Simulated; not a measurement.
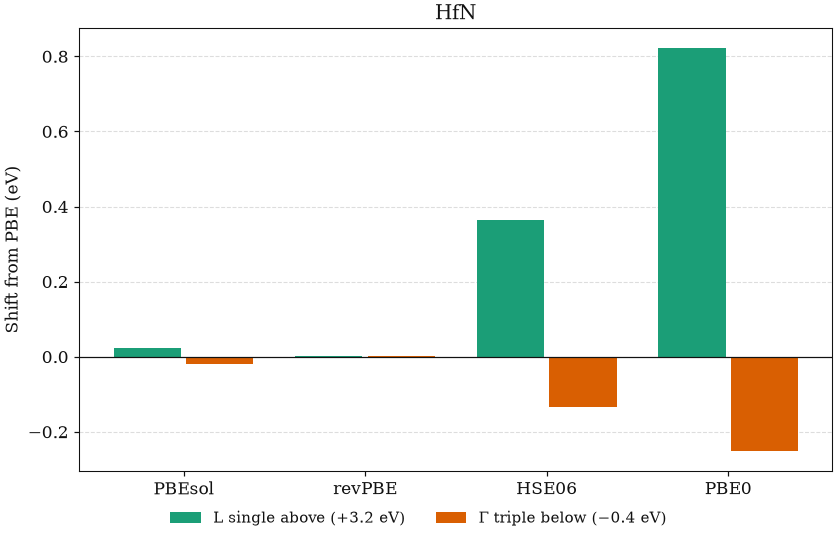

Levels near the Fermi level of rocksalt HfN, space group Fm-3m, 2 atoms in the primitive cell (cubic a = 4.512 Å), a metal, by five methods on one cell, as shifts from PBE. Each level is counted from the Fermi level of its run and named by k point, degeneracy (spin aside) and side; the legend gives its PBE energy. The cell is at 7 GPa in PBE.

Which method departs most from PBE, and how?

PBE0: it moves L single above by +0.82 eV and Γ triple below by −0.25 eV. At these levels the other methods stay within 0.36 eV of PBE.

| method | L single above (eV) | Γ triple below (eV) |
| --- | --- | --- |
| PBE | 3.22 | −0.41 |
| PBEsol | 3.24 | −0.43 |
| revPBE | 3.22 | −0.41 |
| HSE06 | 3.58 | −0.54 |
| PBE0 | 4.04 | −0.66 |

Settings. PBE: built-in PAW, 10×10×10 k mesh, 420 eV cutoff, Gaussian smearing of 0.05 eV. PBEsol: built-in PAW, 10×10×10 k mesh, 420 eV cutoff, Fermi-Dirac smearing of 0.05 eV. revPBE: built-in PAW, 10×10×10 k mesh, 420 eV cutoff, Fermi-Dirac smearing of 0.05 eV. HSE06: built-in PAW, 6×6×6 k mesh in the self-consistent step, 420 eV cutoff, Fermi-Dirac smearing of 0.05 eV. PBE0: built-in PAW, 6×6×6 k mesh in the self-consistent step, 420 eV cutoff, Fermi-Dirac smearing of 0.05 eV. No run carries moments or holds spin-orbit coupling.

Spin-orbit coupling is left out, which matters for Hf. PBEsol, revPBE, HSE06 and PBE0: the PAW data sets were made with another functional. HSE06 and PBE0: the k mesh is coarse, so the values aren't converged, least of all with exact exchange. PBE0: unscreened exact exchange wrongly thins out the states at the Fermi level of a metal. The meshes or smearings differ, which moves the Fermi levels.

Cost: 5 timed runs behind this (inputs of 2 atoms) took 1.1 to 24 s of wall time each (median 2.1 s), on 2 threads of various Arm Neoverse and Intel Xeon processors. Of these: PBE single point, 1.1 s; revPBE band structure, 2 s; PBEsol band structure, 2.1 s. Launch command: `dft run input.yaml --threads 2 --pin off --max-ram 5632MiB --backend cpu --events-out ev --progress --plain --runs-dir out`. The times give a sense of scale, and aren't a controlled comparison. The hosts were shared, so the times are rough. The program was a development build.
